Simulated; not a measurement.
System: HfO₂, space group P4_2/nmc (No. 137).

The given structure:
```
CELL_PARAMETERS angstrom
3.55802 0.00000 0.00000
0.00000 3.55802 0.00000
0.00000 0.00000 5.17186
ATOMIC_POSITIONS crystal
Hf 0.00000 0.00000 0.00000
Hf 0.50000 0.50000 0.50000
O 0.00000 0.50000 0.19721
O 0.50000 0.00000 0.30279
O 0.50000 0.00000 0.80279
O 0.00000 0.50000 0.69721
```

How it was computed, with an electronic-structure code: Born effective charges by linear response at the zone centre, in units of the proton charge, Cartesian axes of the given cell; plane-wave DFT, no spin polarisation. Level: PBE.

```tsv
setting	value
k mesh	6×6×6
occupations	fixed
potentials	built-in PAW
wave cutoff	420 eV
density cutoff	1680 eV
program settings	xc grid level 2, xc grid task field_response
```

Describe the result: the mean Born effective charge of each atom. The cases: Hf 1; Hf 2; O 1; O 2; O 3; O 4.

Hf 1 and Hf 2 share the largest size, 5.30 e, and the charges add up to 0.00 e. O 1, O 2, O 3 and O 4 are equally anisotropic; for O 1: its diagonal components run from −3.47 to −2.08 e.

```tsv
atom	mean Born effective charge (e)	Born charge xx (e)	Born charge zz (e)
Hf 1	5.30	5.550	4.807
Hf 2	5.30	5.550	4.807
O 1	-2.65	-2.077	-2.404
O 2	-2.65	-2.077	-2.404
O 3	-2.65	-3.473	-2.404
O 4	-2.65	-3.473	-2.404
```

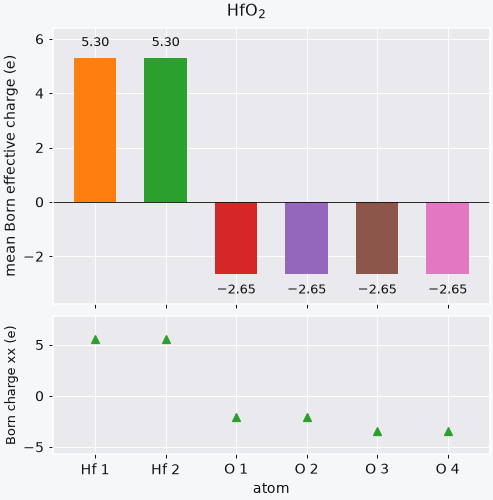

Note: spin-orbit coupling left out, heavy elements.

The run behind this (6 atoms in its input) took 79 s (wall time) on 2 threads of Arm Neoverse V1, with a peak memory of 1.1 GiB. Launch command: `dft run input.yaml --threads 2 --pin off --max-ram 5632MiB --backend cpu --events-out ev --progress --plain --runs-dir out`. The host was shared, so the time is rough. The program was a development build.
